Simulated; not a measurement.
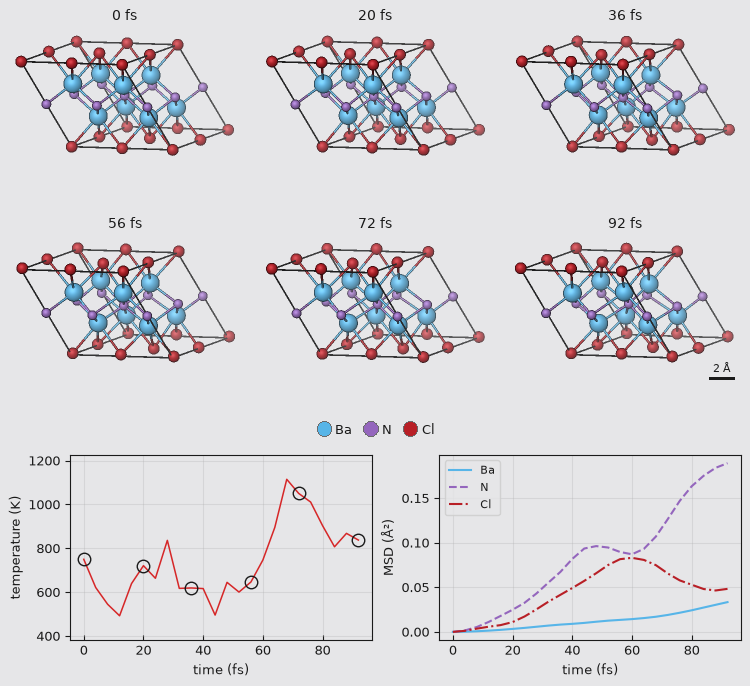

First-principles dynamics of a 16-atom cell of Ba2NCl (set up in R-3m), 92 fs long. Frames and the history of the run. A ball-and-stick model of the reduced simulation cell, seen from a free direction. Bonds to atoms that aren't drawn are left out. Lengths and directions refer to the drawn axes.

Computed with DFT PBEsol, scalar-relativistic, plane waves, PAW. Run with plane-wave cutoff 420 eV; k-point mesh 2 × 2 × 2; Fermi-Dirac smearing 0.0689 eV; volume 1.02 times that of the reference cell; Langevin thermostat (NVT); set temperature 800 K; time step 4 fs; friction 0.05 per fs.

Q: What do the frames and curves show?

A: The mean temperature in the second half is 844 K (standard deviation 158 K). The potential energy in the second half lies on average 46.3 meV per atom above the first frame. The mean pressure there is −1.8 GPa. In the second half of the run the atoms are, in the root-mean-square, this far from where they began (common drift taken out): N 0.36 Å, Cl 0.25 Å, Ba 0.14 Å. The run lasts only 92 fs, too short to tell vibration from diffusion. The time step of 4 fs is long for the fastest vibrations here (lightest element nitrogen).

Cost: 3.6 min on 4 threads of Arm Neoverse N1, with other jobs on the host, peak memory 1.1 GiB.
